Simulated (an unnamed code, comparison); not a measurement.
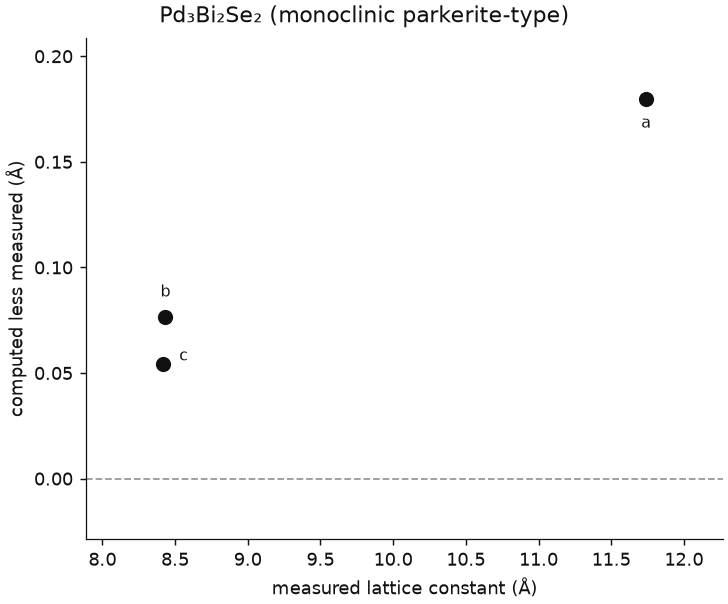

The figure shows the comparison of calculated and measured values of the lattice constant for Pd₃Bi₂Se₂ (monoclinic parkerite-type), space group C2/m (No. 12). The deviations are plotted against the measured values.

Calculation (unnamed code): density functional and related methods for the ideal system with static nuclei, beside a published experiment.

measurement temperature 296 K; method r2SCAN; wave cutoff 500 eV; k mesh 6x6x6.

The measurement: single-crystal XRD; bulk crystal.

Q: How well does the calculation follow the measurement?

A: The mean deviation, computed less measured, is 0.10 Å and the mean absolute deviation 0.10 Å; every computed value is too high.

Q: Which value is missed most?

A: The largest miss is that of a: 11.92 computed against 11.74 Å measured.

Notes kept with the whole set of runs made for this paper; some concern runs or levels that aren't shown here:
- Cells, moduli and phonons were computed without spin-orbit coupling.

Time and hardware: 6 of the runs behind this (unnamed code; inputs of 14 atoms) took 11 s to 5.7 min of wall time each (median 3.9 min), on 8 threads of Arm Neoverse V1. Of these: r2SCAN cell relaxation, 5.7 min. The hosts were shared, so the times are rough. The unnamed code was a development build.
